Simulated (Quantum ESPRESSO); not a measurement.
**Run report: MoS2, band-structure run (part 1 of 3)**

The run: band-structure run of MoS2 (P6₃/mmc, 6 atoms in the cell). Method and program: Kohn-Sham DFT of a periodic cell, r2SCAN, SG15 PBE 1.2, no spin polarisation (Quantum ESPRESSO 7.5).

The structure derives from an entry of the Crystallography Open Database.

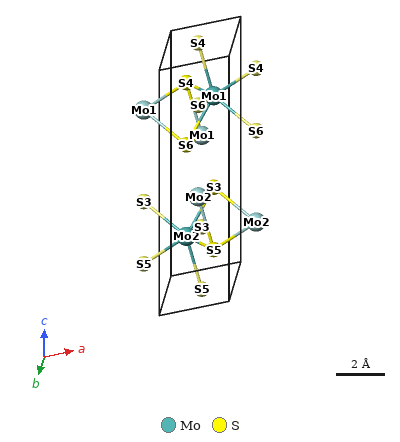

**Figure 1.** The input geometry (ball-and-stick view of the cell of the calculation, seen at an oblique angle; neighbours outside the cell are drawn fainter; atoms are numbered from 1 in the order of the input).

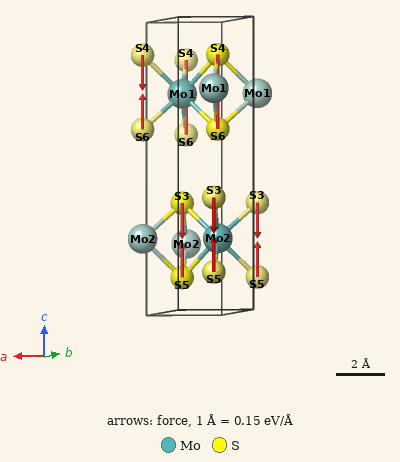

**Figure 2.** Forces on the atoms as red arrows (ball-and-stick view of the cell of the calculation, seen at an oblique angle; neighbours outside the cell are drawn fainter; atoms are numbered from 1 in the order of the input); the smallest are left out. The largest act on all 4 S atoms (0.23 eV/Å). The geometry is not a stationary point of this energy.

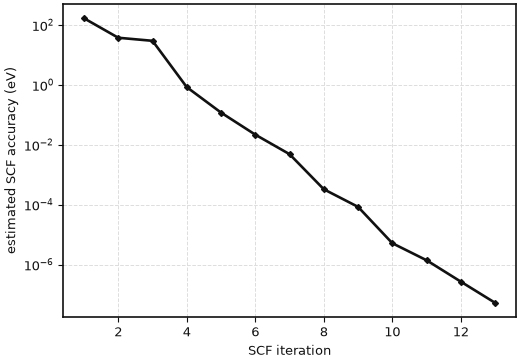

**Figure 3.** Convergence of the self-consistent field: estimated SCF accuracy against the iteration. The field takes 13 iterations in all.

These pictures come from the run below.

### The input
```
&CONTROL
  calculation = 'scf'
  prefix = 'pwscf'
  outdir = './tmp'
  pseudo_dir = './pseudo'
  tprnfor = .true.
  tstress = .true.
  disk_io = 'low'
/
&SYSTEM
  ibrav = 0
  celldm(1) = 8
  nat = 6
  ntyp = 2
  ecutwfc = 70
  nbnd = 36
  input_dft = 'r2scan'
  occupations = 'smearing'
  smearing = 'fd'
  degauss = 0.00367493
  nosym = .true.
/
&ELECTRONS
  conv_thr = 1d-08
  electron_maxstep = 120
  mixing_beta = 0.5
/
ATOMIC_SPECIES
Mo    95.9500 Mo_ONCV_PBE-1.2.upf
S     32.0600 S_ONCV_PBE-1.2.upf
CELL_PARAMETERS alat
  0.7485677611174   0.0000000000000   0.0000000000000
 -0.3742838805587   0.6482786975834   0.0000000000000
  0.0000000000000   0.0000000000000   2.9111230949860
ATOMIC_POSITIONS crystal
Mo     0.6666666667    0.3333333333    0.7500000000
Mo     0.3333333333    0.6666666667    0.2500000000
S      0.6666666667    0.3333333333    0.3770000000
S      0.3333333333    0.6666666667    0.8770000000
S      0.6666666667    0.3333333333    0.1230000000
S      0.3333333333    0.6666666667    0.6230000000
K_POINTS automatic
8 8 2 0 0 0
```

### File pp_density.in
```
&INPUTPP
  prefix = 'pwscf'
  outdir = './tmp'
  filplot = 'density.dat'
  plot_num = 0
/
&PLOT
  nfile = 1
  filepp(1) = 'density.dat'
  iflag = 3
  output_format = 6
  fileout = 'density.cube'
/
```

### File pp_potential.in
```
&INPUTPP
  prefix = 'pwscf'
  outdir = './tmp'
  filplot = 'potential.dat'
  plot_num = 11
/
&PLOT
  nfile = 1
  filepp(1) = 'potential.dat'
  iflag = 3
  output_format = 6
  fileout = 'potential.cube'
/
```

### File pp_elf.in
```
&INPUTPP
  prefix = 'pwscf'
  outdir = './tmp'
  filplot = 'elf.dat'
  plot_num = 8
/
&PLOT
  nfile = 1
  filepp(1) = 'elf.dat'
  iflag = 3
  output_format = 6
  fileout = 'elf.cube'
/
```

### File bands.in
```
&CONTROL
  calculation = 'bands'
  prefix = 'pwscf'
  outdir = './tmp'
  pseudo_dir = './pseudo'
  disk_io = 'low'
  verbosity = 'high'
/
&SYSTEM
  ibrav = 0
  celldm(1) = 8
  nat = 6
  ntyp = 2
  ecutwfc = 70
  nbnd = 36
  input_dft = 'r2scan'
  occupations = 'smearing'
  smearing = 'fd'
  degauss = 0.00367493
  nosym = .true.
/
&ELECTRONS
  conv_thr = 1d-08
  electron_maxstep = 120
  mixing_beta = 0.5
  diago_full_acc = .true.
  startingwfc = 'random'
/
ATOMIC_SPECIES
Mo    95.9500 Mo_ONCV_PBE-1.2.upf
S     32.0600 S_ONCV_PBE-1.2.upf
CELL_PARAMETERS alat
  0.7485677611174   0.0000000000000   0.0000000000000
 -0.3742838805587   0.6482786975834   0.0000000000000
  0.0000000000000   0.0000000000000   2.9111230949860
ATOMIC_POSITIONS crystal
Mo     0.6666666667    0.3333333333    0.7500000000
Mo     0.3333333333    0.6666666667    0.2500000000
S      0.6666666667    0.3333333333    0.3770000000
S      0.3333333333    0.6666666667    0.8770000000
S      0.6666666667    0.3333333333    0.1230000000
S      0.3333333333    0.6666666667    0.6230000000
K_POINTS crystal
60
 0.0000000000  0.0000000000  0.0000000000 1
 0.0555555556  0.0000000000  0.0000000000 1
 0.1111111111  0.0000000000  0.0000000000 1
 0.1666666667  0.0000000000  0.0000000000 1
 0.2222222222  0.0000000000  0.0000000000 1
 0.2777777778  0.0000000000  0.0000000000 1
 0.3333333333  0.0000000000  0.0000000000 1
 0.3888888889  0.0000000000  0.0000000000 1
 0.4444444444  0.0000000000  0.0000000000 1
 0.5000000000  0.0000000000  0.0000000000 1
 0.4666666667  0.0666666667  0.0000000000 1
 0.4333333333  0.1333333333  0.0000000000 1
 0.4000000000  0.2000000000  0.0000000000 1
 0.3666666667  0.2666666667  0.0000000000 1
 0.3333333333  0.3333333333  0.0000000000 1
 0.3030303030  0.3030303030  0.0000000000 1
 0.2727272727  0.2727272727  0.0000000000 1
 0.2424242424  0.2424242424  0.0000000000 1
 0.2121212121  0.2121212121  0.0000000000 1
 0.1818181818  0.1818181818  0.0000000000 1
 0.1515151515  0.1515151515  0.0000000000 1
 0.1212121212  0.1212121212  0.0000000000 1
 0.0909090909  0.0909090909  0.0000000000 1
 0.0606060606  0.0606060606  0.0000000000 1
 0.0303030303  0.0303030303  0.0000000000 1
 0.0000000000  0.0000000000  0.0000000000 1
 0.0000000000  0.0000000000  0.5000000000 1
 0.0500000000  0.0000000000  0.5000000000 1
 0.1000000000  0.0000000000  0.5000000000 1
 0.1500000000  0.0000000000  0.5000000000 1
 0.2000000000  0.0000000000  0.5000000000 1
 0.2500000000  0.0000000000  0.5000000000 1
 0.3000000000  0.0000000000  0.5000000000 1
 0.3500000000  0.0000000000  0.5000000000 1
 0.4000000000  0.0000000000  0.5000000000 1
 0.4500000000  0.0000000000  0.5000000000 1
 0.5000000000  0.0000000000  0.5000000000 1
 0.4666666667  0.0666666667  0.5000000000 1
 0.4333333333  0.1333333333  0.5000000000 1
 0.4000000000  0.2000000000  0.5000000000 1
 0.3666666667  0.2666666667  0.5000000000 1
 0.3333333333  0.3333333333  0.5000000000 1
 0.3076923077  0.3076923077  0.5000000000 1
 0.2820512821  0.2820512821  0.5000000000 1
 0.2564102564  0.2564102564  0.5000000000 1
 0.2307692308  0.2307692308  0.5000000000 1
 0.2051282051  0.2051282051  0.5000000000 1
 0.1794871795  0.1794871795  0.5000000000 1
 0.1538461538  0.1538461538  0.5000000000 1
 0.1282051282  0.1282051282  0.5000000000 1
 0.1025641026  0.1025641026  0.5000000000 1
 0.0769230769  0.0769230769  0.5000000000 1
 0.0512820513  0.0512820513  0.5000000000 1
 0.0256410256  0.0256410256  0.5000000000 1
 0.0000000000  0.0000000000  0.5000000000 1
 0.5000000000  0.0000000000  0.5000000000 1
 0.5000000000  0.0000000000  0.2500000000 1
 0.5000000000  0.0000000000  0.0000000000 1
 0.3333333333  0.3333333333  0.0000000000 1
 0.3333333333  0.3333333333  0.5000000000 1
```

Run as:
```bash
OMP_NUM_THREADS=1 mpirun -n 2 pw.x -nk 2 -in pw.in > pw.out
OMP_NUM_THREADS=1 mpirun -n 1 pp.x -in pp_density.in > pp_density.out
OMP_NUM_THREADS=1 mpirun -n 1 pp.x -in pp_potential.in > pp_potential.out
OMP_NUM_THREADS=1 mpirun -n 1 pp.x -in pp_elf.in > pp_elf.out
OMP_NUM_THREADS=1 mpirun -n 2 pw.x -nk 2 -in bands.in > bands.out
```

### The program's output
```
This program is part of the open-source Quantum ESPRESSO suite
     for quantum simulation of materials; please cite
         "P. Giannozzi et al., J. Phys.:Condens. Matter 21 395502 (2009);
         "P. Giannozzi et al., J. Phys.:Condens. Matter 29 465901 (2017);
         "P. Giannozzi et al., J. Chem. Phys. 152 154105 (2020);
          URL
     in publications or presentations arising from this work. More details at

     IMPORTANT: XC functional enforced from input :
     Exchange-correlation= R2SCAN
                           (   0   0   0   0   0 497 498)
     Any further DFT definition will be discarded
     Please, verify this is what you really want

     K-points division:     npool     =       2
     Subspace diagonalization in iterative solution of the eigenvalue problem:
     a serial algorithm will be used

     G-vector sticks info
     --------------------
     sticks:   dense  smooth     PW     G-vecs:    dense   smooth      PW
     Sum         685     685    211                57065    57065   10119

     Using Slab Decomposition

     bravais-lattice index     =            0
     lattice parameter (alat)  =       8.0000  a.u.
     unit-cell volume          =     723.3082 (a.u.)^3
     number of atoms/cell      =            6
     number of atomic types    =            2
     number of electrons       =        52.00
     number of Kohn-Sham states=           36
     kinetic-energy cutoff     =      70.0000  Ry
     charge density cutoff     =     280.0000  Ry
     scf convergence threshold =      1.0E-08
     mixing beta               =       0.5000
     number of iterations used =            8  plain     mixing
     Exchange-correlation= R2SCAN
                           (   0   0   0   0   0 497 498)

     celldm(1)=   8.000000  celldm(2)=   0.000000  celldm(3)=   0.000000
     celldm(4)=   0.000000  celldm(5)=   0.000000  celldm(6)=   0.000000

     crystal axes: (cart. coord. in units of alat)
               a(1) = (   0.748568   0.000000   0.000000 )
               a(2) = (  -0.374284   0.648279   0.000000 )
               a(3) = (   0.000000   0.000000   2.911123 )

     reciprocal axes: (cart. coord. in units 2 pi/alat)
               b(1) = (  1.335884  0.771273 -0.000000 )
               b(2) = (  0.000000  1.542546  0.000000 )
               b(3) = (  0.000000 -0.000000  0.343510 )

     PseudoPot. # 1 for Mo read from file:
     Mo_ONCV_PBE-1.2.upf
     Pseudo is Norm-conserving, Zval = 14.0
     Generated using ONCVPSP code by D. R. Hamann
     Using radial grid of  602 points,  6 beta functions with:
                l(1) =   0
                l(2) =   0
                l(3) =   1
                l(4) =   1
                l(5) =   2
                l(6) =   2

     PseudoPot. # 2 for S  read from file:
     S_ONCV_PBE-1.2.upf
     Pseudo is Norm-conserving, Zval =  6.0
     Generated using ONCVPSP code by D. R. Hamann
     Using radial grid of  602 points,  4 beta functions with:
                l(1) =   0
                l(2) =   0
                l(3) =   1
                l(4) =   1

     atomic species   valence    mass     pseudopotential
     Mo               14.00    95.95000     Mo( 1.00)
     S                 6.00    32.06000     S ( 1.00)

     No symmetry found

   Cartesian axes

     site n.     atom                  positions (alat units)
         1        Mo     tau(   1) = (   0.3742839   0.2160929   2.1833423  )
         2        Mo     tau(   2) = (  -0.0000000   0.4321858   0.7277808  )
         3        S      tau(   3) = (   0.3742839   0.2160929   1.0974934  )
         4        S      tau(   4) = (  -0.0000000   0.4321858   2.5530550  )
         5        S      tau(   5) = (   0.3742839   0.2160929   0.3580681  )
         6        S      tau(   6) = (  -0.0000000   0.4321858   1.8136297  )

     number of k points=    68  Fermi-Dirac smearing, width (Ry)=  0.0037
                       cart. coord. in units 2pi/alat
        k(    1) = (   0.0000000   0.0000000   0.0000000), wk =   0.0156250
        k(    2) = (   0.0000000   0.0000000  -0.1717550), wk =   0.0156250
        k(    3) = (   0.0000000   0.1928183   0.0000000), wk =   0.0312500
        k(    4) = (   0.0000000   0.1928183  -0.1717550), wk =   0.0312500
        k(    5) = (   0.0000000   0.3856366   0.0000000), wk =   0.0312500
        k(    6) = (   0.0000000   0.3856366  -0.1717550), wk =   0.0312500
        k(    7) = (   0.0000000   0.5784549   0.0000000), wk =   0.0312500
        k(    8) = (   0.0000000   0.5784549  -0.1717550), wk =   0.0312500
        k(    9) = (   0.0000000  -0.7712732   0.0000000), wk =   0.0156250
        k(   10) = (   0.0000000  -0.7712732  -0.1717550), wk =   0.0156250
        k(   11) = (   0.1669856   0.0964092   0.0000000), wk =   0.0312500
        k(   12) = (   0.1669856   0.0964092  -0.1717550), wk =   0.0312500
        k(   13) = (   0.1669856   0.2892275   0.0000000), wk =   0.0312500
        k(   14) = (   0.1669856   0.2892275  -0.1717550), wk =   0.0312500
        k(   15) = (   0.1669856   0.4820458   0.0000000), wk =   0.0312500
        k(   16) = (   0.1669856   0.4820458  -0.1717550), wk =   0.0312500
        k(   17) = (   0.1669856   0.6748641   0.0000000), wk =   0.0312500
        k(   18) = (   0.1669856   0.6748641  -0.1717550), wk =   0.0312500
        k(   19) = (   0.1669856  -0.6748641   0.0000000), wk =   0.0312500
        k(   20) = (   0.1669856  -0.6748641  -0.1717550), wk =   0.0312500
        k(   21) = (   0.1669856  -0.4820458   0.0000000), wk =   0.0312500
        k(   22) = (   0.1669856  -0.4820458  -0.1717550), wk =   0.0312500
        k(   23) = (   0.1669856  -0.2892275   0.0000000), wk =   0.0312500
        k(   24) = (   0.1669856  -0.2892275  -0.1717550), wk =   0.0312500
        k(   25) = (   0.1669856  -0.0964092   0.0000000), wk =   0.0312500
        k(   26) = (   0.1669856  -0.0964092  -0.1717550), wk =   0.0312500
        k(   27) = (   0.3339711   0.1928183   0.0000000), wk =   0.0312500
        k(   28) = (   0.3339711   0.1928183  -0.1717550), wk =   0.0312500
        k(   29) = (   0.3339711   0.3856366   0.0000000), wk =   0.0312500
        k(   30) = (   0.3339711   0.3856366  -0.1717550), wk =   0.0312500
        k(   31) = (   0.3339711   0.5784549   0.0000000), wk =   0.0312500
        k(   32) = (   0.3339711   0.5784549  -0.1717550), wk =   0.0312500
        k(   33) = (   0.3339711   0.7712732   0.0000000), wk =   0.0312500
        k(   34) = (   0.3339711   0.7712732  -0.1717550), wk =   0.0312500
        k(   35) = (   0.3339711  -0.5784549   0.0000000), wk =   0.0312500
        k(   36) = (   0.3339711  -0.5784549  -0.1717550), wk =   0.0312500
        k(   37) = (   0.3339711  -0.3856366   0.0000000), wk =   0.0312500
        k(   38) = (   0.3339711  -0.3856366  -0.1717550), wk =   0.0312500
        k(   39) = (   0.3339711  -0.1928183   0.0000000), wk =   0.0312500
        k(   40) = (   0.3339711  -0.1928183  -0.1717550), wk =   0.0312500
        k(   41) = (   0.3339711   0.0000000   0.0000000), wk =   0.0312500
        k(   42) = (   0.3339711   0.0000000  -0.1717550), wk =   0.0312500
        k(   43) = (   0.5009567   0.2892275   0.0000000), wk =   0.0312500
        k(   44) = (   0.5009567   0.2892275  -0.1717550), wk =   0.0312500
        k(   45) = (   0.5009567   0.4820458   0.0000000), wk =   0.0312500
        k(   46) = (   0.5009567   0.4820458  -0.1717550), wk =   0.0312500
        k(   47) = (   0.5009567   0.6748641   0.0000000), wk =   0.0312500
        k(   48) = (   0.5009567   0.6748641  -0.1717550), wk =   0.0312500
        k(   49) = (   0.5009567   0.8676824   0.0000000), wk =   0.0312500
        k(   50) = (   0.5009567   0.8676824  -0.1717550), wk =   0.0312500
        k(   51) = (   0.5009567  -0.4820458   0.0000000), wk =   0.0312500
        k(   52) = (   0.5009567  -0.4820458  -0.1717550), wk =   0.0312500
        k(   53) = (   0.5009567  -0.2892275   0.0000000), wk =   0.0312500
        k(   54) = (   0.5009567  -0.2892275  -0.1717550), wk =   0.0312500
        k(   55) = (   0.5009567  -0.0964092   0.0000000), wk =   0.0312500
        k(   56) = (   0.5009567  -0.0964092  -0.1717550), wk =   0.0312500
        k(   57) = (   0.5009567   0.0964092   0.0000000), wk =   0.0312500
        k(   58) = (   0.5009567   0.0964092  -0.1717550), wk =   0.0312500
        k(   59) = (  -0.6679422  -0.3856366   0.0000000), wk =   0.0156250
        k(   60) = (  -0.6679422  -0.3856366  -0.1717550), wk =   0.0156250
        k(   61) = (  -0.6679422  -0.1928183   0.0000000), wk =   0.0312500
        k(   62) = (  -0.6679422  -0.1928183  -0.1717550), wk =   0.0312500
        k(   63) = (  -0.6679422   0.0000000   0.0000000), wk =   0.0312500
        k(   64) = (  -0.6679422   0.0000000  -0.1717550), wk =   0.0312500
        k(   65) = (  -0.6679422   0.1928183   0.0000000), wk =   0.0312500
        k(   66) = (  -0.6679422   0.1928183  -0.1717550), wk =   0.0312500
        k(   67) = (  -0.6679422  -1.1569098   0.0000000), wk =   0.0156250
        k(   68) = (  -0.6679422  -1.1569098  -0.1717550), wk =   0.0156250

     Dense  grid:    57065 G-vectors     FFT dimensions: (  32,  32, 125)

     WARNING: libxc functional with ID  497 depends
      on external parameters: check the user_guide of
      QE if you need to modify them or to check their
      default values.

     WARNING: libxc functional with ID  498 depends
      on external parameters: check the user_guide of
      QE if you need to modify them or to check their
      default values.

     Initial potential from superposition of free atoms

     starting charge      51.7773, renormalised to      52.0000
     Starting wfcs are random

     Self-consistent Calculation

     iteration #  1     ecut=    70.00 Ry     beta= 0.50
     Davidson diagonalization with overlap
     ethr =  1.00E-02,  avg # of iterations = 10.3

     total energy              =    -356.39540801 Ry
     estimated scf accuracy    <      12.46645314 Ry

     iteration #  2     ecut=    70.00 Ry     beta= 0.50
     Davidson diagonalization with overlap
     ethr =  1.00E-02,  avg # of iterations =  1.0

     total energy              =    -356.48198136 Ry
     estimated scf accuracy    <       2.78199977 Ry

     iteration #  3     ecut=    70.00 Ry     beta= 0.50
     Davidson diagonalization with overlap
     ethr =  5.35E-03,  avg # of iterations =  1.0

     total energy              =    -356.32964386 Ry
     estimated scf accuracy    <       2.17841260 Ry

     iteration #  4     ecut=    70.00 Ry     beta= 0.50
     Davidson diagonalization with overlap
     ethr =  4.19E-03,  avg # of iterations =  1.2

     total energy              =    -356.56994459 Ry
     estimated scf accuracy    <       0.06220978 Ry

     iteration #  5     ecut=    70.00 Ry     beta= 0.50
     Davidson diagonalization with overlap
     ethr =  1.20E-04,  avg # of iterations =  3.7

     total energy              =    -356.57926403 Ry
     estimated scf accuracy    <       0.00910258 Ry

     iteration #  6     ecut=    70.00 Ry     beta= 0.50
     Davidson diagonalization with overlap
     c_bands:  1 eigenvalues not converged
     ethr =  1.75E-05,  avg # of iterations =  6.0

     total energy              =    -356.58040158 Ry
     estimated scf accuracy    <       0.00160448 Ry

     iteration #  7     ecut=    70.00 Ry     beta= 0.50
     Davidson diagonalization with overlap
     ethr =  3.09E-06,  avg # of iterations =  3.1

     total energy              =    -356.58049574 Ry
     estimated scf accuracy    <       0.00036300 Ry
```

Run time: the r2SCAN band structure behind this (6 atoms in its input) took 14 min of wall time on 2 MPI ranks of Arm Neoverse V1. The host was shared with other jobs.
